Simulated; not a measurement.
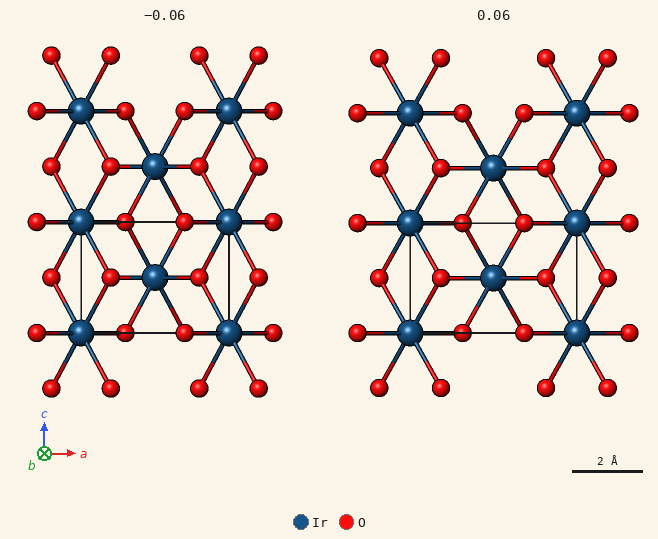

Solid IrO$_{2}$ (set up in P4_2/mnm), under uniaxial strain along a (b, c and atoms relaxed), with energies (extrapolated to zero smearing) counted from the relaxed crystal, which is the row at zero. The picture shows the first and the last member. Style: ball-and-stick. Shown: the cell of the calculation, repeated 1 × 1 × 2 with one cell outlined, along the b axis.

Computed with an electronic-structure code: DFT PBE, scalar-relativistic, plane waves, PAW. Set-up: plane-wave cutoff 420 eV; k-point mesh 8 × 8 × 12; occupations gaussian; smearing width 0.1 eV; no spin polarisation; force threshold 0.008 eV/Å.

```json
{"strain": "−0.06", "energy (meV/atom)": "13.10", "a (Å)": "4.257", "b (Å)": "4.725", "c (Å)": "3.195"}
{"strain": "−0.04", "energy (meV/atom)": "5.85", "a (Å)": "4.348", "b (Å)": "4.662", "c (Å)": "3.190"}
{"strain": "−0.02", "energy (meV/atom)": "1.46", "a (Å)": "4.438", "b (Å)": "4.596", "c (Å)": "3.185"}
{"strain": "0.0", "energy (meV/atom)": "0.00", "a (Å)": "4.529", "b (Å)": "4.529", "c (Å)": "3.180"}
{"strain": "0.02", "energy (meV/atom)": "1.53", "a (Å)": "4.619", "b (Å)": "4.460", "c (Å)": "3.175"}
{"strain": "0.04", "energy (meV/atom)": "?", "a (Å)": "?", "b (Å)": "?", "c (Å)": "?"}
{"strain": "0.06", "energy (meV/atom)": "14.26", "a (Å)": "4.801", "b (Å)": "4.322", "c (Å)": "3.165"}
```

### Estimate the missing row from the others, and compare with the calculation.

A parabola through three neighbouring rows (0.0, 0.02, 0.06) gives, with Lagrange weights, (−0.3333)(0.00) + (1.0000)(1.53) + (0.3333)(14.26) = 6.28 meV/atom. The calculation gives 6.23 meV/atom (a = 4.710 Å, b = 4.391 Å, c = 3.170 Å). The estimate is 0.05 meV/atom too high. From the first member to the last: Ir–O 1.969 → 1.989 Å, Ir–O 2.006 → 2.012 Å.

The whole series:

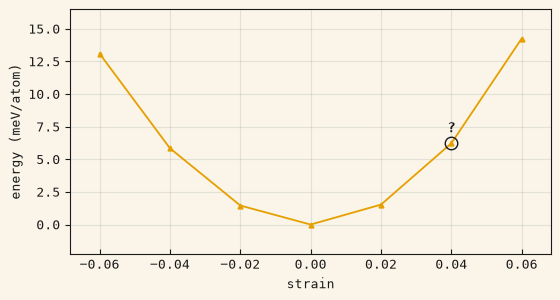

Wall time of the runs with 6 atoms in the input, where recorded: PBE single point, 10 s on one thread of Arm Neoverse V2; PBE cell relaxation (6 runs), 1.8 to 2.9 min each on one thread (processor not recorded). This isn't a like-for-like benchmark. Some hosts were shared, and the program was a development build.
